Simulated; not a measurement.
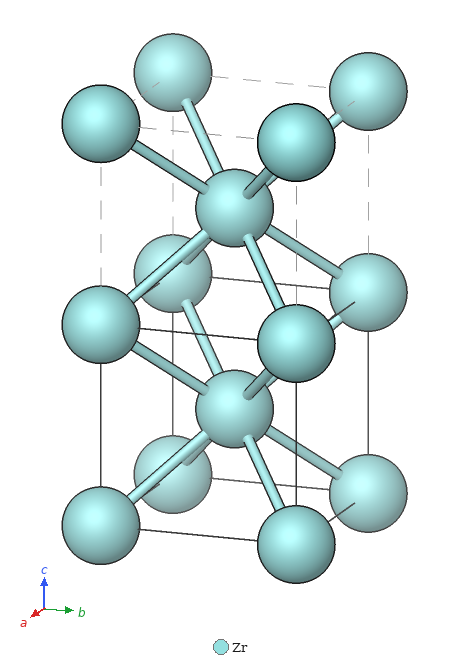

The figure gives a ball-and-stick picture of the atoms, viewed slightly off an axis. Solid lines give the conventional unit cell, repeated here 1×1×2 times. Cell: a = 3.559 Å, b = 3.559 Å, c = 3.559 Å, α = 90.00°, β = 90.00°, γ = 90.00°.

What can be read from this drawing?

The element is zirconium. The atoms follow space group Im-3m (No. 229); the Bravais lattice is body-centred cubic. Structure type: body-centred cubic (W type). The cell holds two atoms. The coordination shell of Zr holds eight Zr in a cubic arrangement at about 3.1 Å. Some metal-metal contacts may not be counted. The bonds build a three-dimensional framework.

The initial geometry was a structure as deposited in the Crystallography Open Database. The cell was then strained or its atoms displaced on purpose. It was run through an electronic-structure code as a DFT input.

The run behind this took 11 s of wall time on one thread (processor not recorded). The program was a development build.
